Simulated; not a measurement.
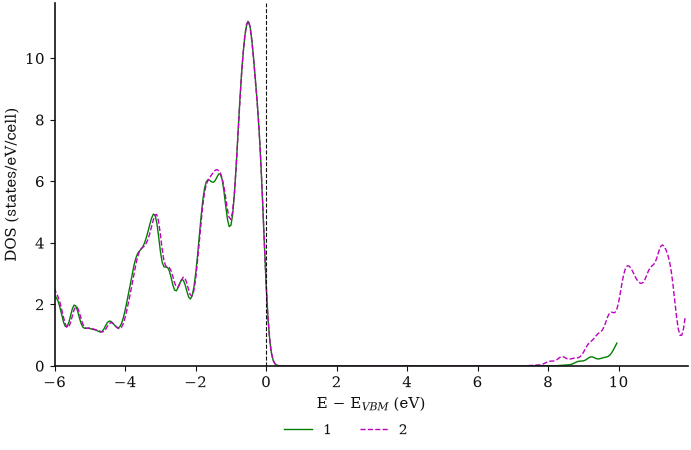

Total densities of states of RbAlF₄, space group P4/mmm (No. 123), 6 atoms in the cell, epitaxial (xy) strain −5.3%, by two methods on the same cell. The curves are built from the levels of the k mesh with Gaussians 0.3 eV wide, which also blur the band edges. Each is counted from its own valence-band top.

### Which curve is which? The methods: r2SCAN, PBE.

1 is r2SCAN; 2 is PBE. r2SCAN gives a gap of 8.49 eV and PBE gives a gap of 7.66 eV.

Settings. r2SCAN: DFT, r2SCAN, plane waves, PAW, no spin polarisation, 8×8×4 k mesh, 500 eV cutoff. PBE: DFT, PBE, plane waves, PAW, no spin polarisation, 8×8×4 k mesh, 420 eV cutoff, Fermi-Dirac smearing of 0.02 eV.

Wall time of the runs with 6 atoms in the input: PBE single point, 1.8 s; r2SCAN single point, 4.4 s. They ran on 4 threads of Arm Neoverse V1. Each time covers all that its run computed. The hosts were shared, and the program was a development build.
